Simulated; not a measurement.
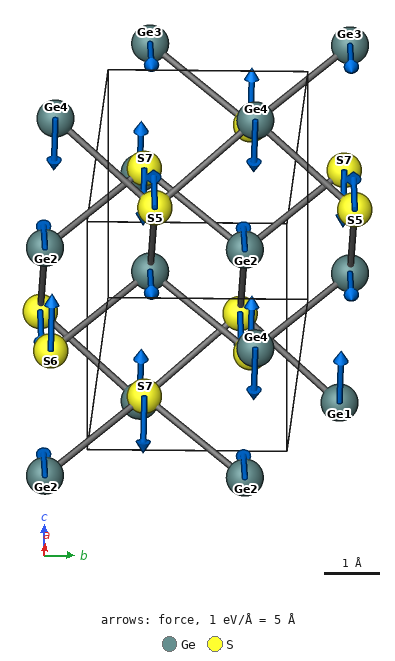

Starting geometry of crystalline GeS (built on the measured structure type) with the computed forces as blue arrows. The picture is a ball-and-stick view of the cell of the calculation, seen from a free direction.

Level of theory: DFT, r2SCAN+rVV10, plane waves, PAW. (plane-wave cutoff 500 eV; k-point mesh 2 × 6 × 6; occupations fermi dirac; smearing width 0.02 eV; no spin polarisation; cell and atoms relaxed; force threshold 0.005 eV/Å)

Q: What follows when this structure is relaxed?

A: It isn't relaxed: the largest force vector, on Ge atoms, is 0.23 eV/Å. The final displacements follow the starting forces only in part (cosine between the two patterns 0.50). Over 6 accepted moves (7 points after the start) the energy falls by 5.4 meV per atom. Largest force component: 0.18 eV/Å at the start, 0.0013 eV/Å at the end. The pressure goes from −1.74 to 0.00 GPa. The SCF was repeated once at an unchanged geometry on a basis and grid sized afresh for the cell, which shifted the energy by less than 0.05 meV per atom at most. The largest moves relative to the cell, 0.069 Å, are those of S atoms. Largest moves by element: S 0.069 Å, Ge 0.021 Å. The volume changes by −1.1 %, with a 10.679 → 10.608 Å (−0.7 %), b 3.685 → 3.608 Å (−2.1 %), c 4.351 → 4.422 Å (+1.6 %). Near-neighbour distances that change, for instance: Ge–S 2.462 → 2.424 Å. The space group stays Pnma (No. 62).

Timing: the r2SCAN+rVV10 relaxation behind this (8 atoms in its input) took 79 s of wall time on 4 threads of Arm Neoverse V2, with a peak memory of 1.2 GiB. The command was `dft run input.yaml --threads 4 --pin off --max-ram 7372MiB --backend cpu --events-out ev --progress --plain --runs-dir out`. The host was shared, and the program was a development build.
